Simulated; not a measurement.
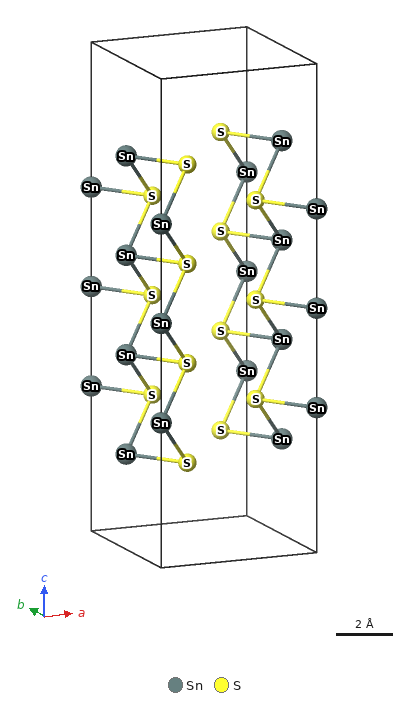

*The structure (ball-and-stick view of the cell of the calculation, with the vacuum cut short, seen slightly off an axis). An atom can appear more than once, as a periodic image.*

**SnS2: single-point calculation**

- system: SnS2 (slab, 21 atoms in the cell)
- method: DFT, r2SCAN, plane waves, PAW (unnamed code)

The structure derives from an entry of the Crystallography Open Database.

**Input file**
```yaml
crystal:
  lattice:
    - [6.0589188786, 0.0, 0.0]
    - [0.0, 6.3242618826, 0.0]
    - [0.0, 0.0, 25.953942901]
  atoms:
    - { symbol: Sn, position: [0.0, 0.5, 0.2889734338] }
    - { symbol: S, position: [0.7567569599, 0.8333333333, 0.2889734338] }
    - { symbol: S, position: [0.2432430401, 0.1666666667, 0.2889734338] }
    - { symbol: Sn, position: [0.0, 0.0, 0.3593156225] }
    - { symbol: S, position: [0.7567569599, 0.3333333333, 0.3593156225] }
    - { symbol: S, position: [0.2432430401, 0.6666666667, 0.3593156225] }
    - { symbol: Sn, position: [0.0, 0.5, 0.4296578113] }
    - { symbol: S, position: [0.7567569599, 0.8333333333, 0.4296578113] }
    - { symbol: S, position: [0.2432430401, 0.1666666667, 0.4296578113] }
    - { symbol: Sn, position: [0.0, 0.0, 0.5] }
    - { symbol: S, position: [0.7567569599, 0.3333333333, 0.5] }
    - { symbol: S, position: [0.2432430401, 0.6666666667, 0.5] }
    - { symbol: Sn, position: [0.0, 0.5, 0.5703421887] }
    - { symbol: S, position: [0.7567569599, 0.8333333333, 0.5703421887] }
    - { symbol: S, position: [0.2432430401, 0.1666666667, 0.5703421887] }
    - { symbol: Sn, position: [0.0, 0.0, 0.6406843775] }
    - { symbol: S, position: [0.7567569599, 0.3333333333, 0.6406843775] }
    - { symbol: S, position: [0.2432430401, 0.6666666667, 0.6406843775] }
    - { symbol: Sn, position: [0.0, 0.5, 0.7110265662] }
    - { symbol: S, position: [0.7567569599, 0.8333333333, 0.7110265662] }
    - { symbol: S, position: [0.2432430401, 0.1666666667, 0.7110265662] }
kpoints:
  mp_grid: { grid: [3, 3, 1] }
hamiltonian:
  xc: r2scan
  pseudopotentials: { kind: paw, source: jth }
scf:
  occupations: { method: gaussian, width: 0.05 }
  convergence: { dr2_threshold: 0.0001 }
output:
  forces: true
  eigenvalues: true
  stress: true
efield:
  axis: 3
  dipole_correction: true
  ramp_width: 0.04
```

Machine: 2 threads of Intel Xeon (Granite Rapids), 32 GiB of memory available, shared host.

Launch command:
```bash
dft run input.yaml --threads 2 --pin off --max-ram 5120MiB --backend cpu --events-out ev --progress --plain --runs-dir out
```

**Output**
```
Warning: [file] the checks of this Sn dataset prove no rule for summing its radial tables, as where they were carried onto another mesh than they were made on, and Gregory's rule is taken, under which a leading mesh point left out moves its sums only by what lay on the interval it spanned. That does not make them correct, and they differ from Quantum ESPRESSO's on this file; a re-export a fraction of a mesh step off can move them. hamiltonian.pseudopotentials.radial_quadrature: simpson_from_first_knot sums it by `pw.x`'s rule; on a PAW file no value gives `pw.x`'s numbers. What more to know: hamiltonian.pseudopotentials.radial_quadrature, in the input reference
Warning: [file] the checks of this S dataset prove no rule for summing its radial tables, as where they were carried onto another mesh than they were made on, and Gregory's rule is taken, under which a leading mesh point left out moves its sums only by what lay on the interval it spanned. That does not make them correct, and they differ from Quantum ESPRESSO's on this file; a re-export a fraction of a mesh step off can move them. hamiltonian.pseudopotentials.radial_quadrature: simpson_from_first_knot sums it by `pw.x`'s rule; on a PAW file no value gives `pw.x`'s numbers. What more to know: hamiltonian.pseudopotentials.radial_quadrature, in the input reference
Warning: scf.convergence.dr2_threshold = 1e-4 eV is looser than this run's default, which is 1e-7 eV or tighter. The error in the forces grows as the threshold's square root, so leave the key out unless less accurate forces are enough
Warning: output.stress: scf.convergence.dr2_threshold = 1e-4 eV is looser than the 2.1e-9 eV advised for a printed stress (1e-10 eV for each atom of the cell: 21). What an SCF threshold leaves in a stress goes as its square root, and in the free energy as the threshold itself, and one threshold admits the most on a small cell: of the crystals measured, under no hybrid functional and no lock of the moments, on runs that ended without the residual-converged pass, on stresses that held no estimate of that error, the worst erred by over 100 MPa in a component at 1e-7 eV an atom and by under 5 at 1e-10. Set scf.convergence.dr2_threshold to 2.1e-9 eV or tighter. The threshold is an SCF's pass mark: one that does not reach it within its budget of iterations ends unconverged, or closes short of it on a stop that the run arms, and scf.convergence.dr2_threshold's page says what that costs each kind of run
Engine: dft, x86_64-unknown-linux-gnu
Pseudopotentials: kind: paw
Pseudopotential: Sn, paw, valence charge 14, recommended cutoff 6600 eV (normal), Sn.paw
Pseudopotential: S, paw, valence charge 6, recommended cutoff 780 eV (normal), S.paw
Functional definition: r2SCAN
  parameter k0 = 0.174
  parameter k1 = 0.065
  parameter a1 = 4.9479
  exchange = r2scan_x(k0 = k0, k1 = k1, a1 = a1)
  correlation = r2scan_c
Error: memory limit exceeded: the `cold-start seed` phase needs 39.99 GiB against the run's memory maximum of 5.00 GiB; largest carriers: ion tables 25.01 GiB, wavefunctions 10.10 GiB, trial-orbital tables 2.53 GiB, plane-wave basis 1.11 GiB, fft grid 0.47 GiB; this run sums exchange and correlation above basis.xc_grid: 1 (its plan line states the level, which a resume's fixed deck keeps): xc box scratch, where this phase holds it, is freed by typing basis.xc_grid: 1 where that is served, the dense box, on which forces and the stress change with where the atoms sit on the grid; above 1 it holds sets of fields, each of the dense FFT grid's size, one where xc_sum_sets_ram_shed is told, and more where that grid is small for the threads, which a lower --threads can ease, or where more sets divide its points along the first axis more evenly among the threads; basis.xc_grid: 2 can take less where it holds more than four sets; beside a kernel that the sum folds it holds no such fields, which stand under nonlocal-correlation fold; on files that bring a core charge a lower level frees more under converged xc re-evaluation or converged xc re-evaluation excess, where this phase holds it, and far more under ion tables or, behind the SCF, source scf tables, which hold that charge on the exchange–correlation grid, the cube of the level in points for each point of the dense grid (where the key is left out runs that use forces, runs that use the stress, dielectric runs by a finite field, finite-displacement phonons, runs of phonons.displacement_patterns under a GGA or a meta-GGA, phonons by method: dfpt, dielectric runs by the response, runs on support functions, runs on PAW files under a meta-GGA or a hybrid on one, runs at kind: all_electron or under a hybrid on a GGA, runs under a text's formulas of a gradient, and runs on PAW files that evaluate rPW86 or Becke's exchange or LYP's correlation can take a finer level, which can go by the root key accuracy; a number is taken as typed; a frozen pass over a finer state takes that state's level too); a lower level also moves a phonon response's frequencies, a U that a linear-response series measures and a field's Born charges, by the response (dielectric, § Limitations, in the input reference) or by a finite field; with basis.ecutrho_ratio left out a phonons.method: dfpt run under a GGA can take a denser grid at level 1, and more memory; under checkpoint.post_process_only, output.atomic_orbital_hamiltonian's pass stands at its saved state's level: that level is lowered only in the run that saves the state, and a lower --threads takes less chiefly on a dense grid that is small for the threads; a later phase of this entry needs more than this one; a spill directory would not be enough: with 5 of 5 wavefunction blocks spilled the largest phase would still need 77.36 GiB
with nothing else changed it takes a maximum of at least 39.99 GiB, with nothing to spare, and 43.99 GiB leaves up to a tenth: --max-ram 43.99GiB where that set the maximum, else more of the term that did, and with no share typed, where 43.99 GiB is over 0.88 of the host's memory or its container's limit, a share of 0.88 or more that holds the maximum too (--max-ram-frac F), where one does; The budget is ten elevenths of this run's memory maximum, which was set by `override`, `--max-ram`. Only more of that lifts it, as far as the next of its terms, where there is one: `probe`, the memory found free on the host or within its container's limit (plus what this process already holds); `hard-limit-fraction`, `--max-ram-frac`'s share of the host's memory or its container's limit, at most the whole. Or run on fewer --threads (every phase holds memory for each worker), or reduce the deck (k-points, bands, cutoff, basis.xc_grid; a resume cannot: its deck is fixed); --dry-run prints the memory plan (there is none under scf.eigensolver.kind: dense, nor of a phonons: deck that is refused for the q-mesh of its integrals; under relax.cell it leaves out what runs after the relaxation; the manual's page Python interface lists what else it leaves out, under The engine at run.memory_plan())
```

**Outcome**

- outcome: refused by the program

Settings chosen away from the usual ones: kpoints.mp_grid.grid set to [3, 3, 1] (from [5, 4, 1]); hamiltonian.pseudopotentials set to {"kind": "paw", "source": "jth"}; scf.convergence.dr2_threshold set to 0.0001; basis.ecutwfc removed. The program refused the input: “memory limit exceeded: the `cold-start seed` phase needs 39.99 GiB against the run's memory maximum of 5.00 GiB; largest carriers: ion tables 25.01 GiB, wavefunctions 10.10 GiB, trial-orbital tables 2.53 GiB, plane-wave basis 1.11 GiB, fft grid 0.47 GiB …”

Cost: the unnamed-code run behind this (21 atoms in its input) lasted 24 s of wall time on 2 threads of Intel Xeon 6975P-C (Granite Rapids). The machine was shared with other jobs. The unnamed code was a development build.
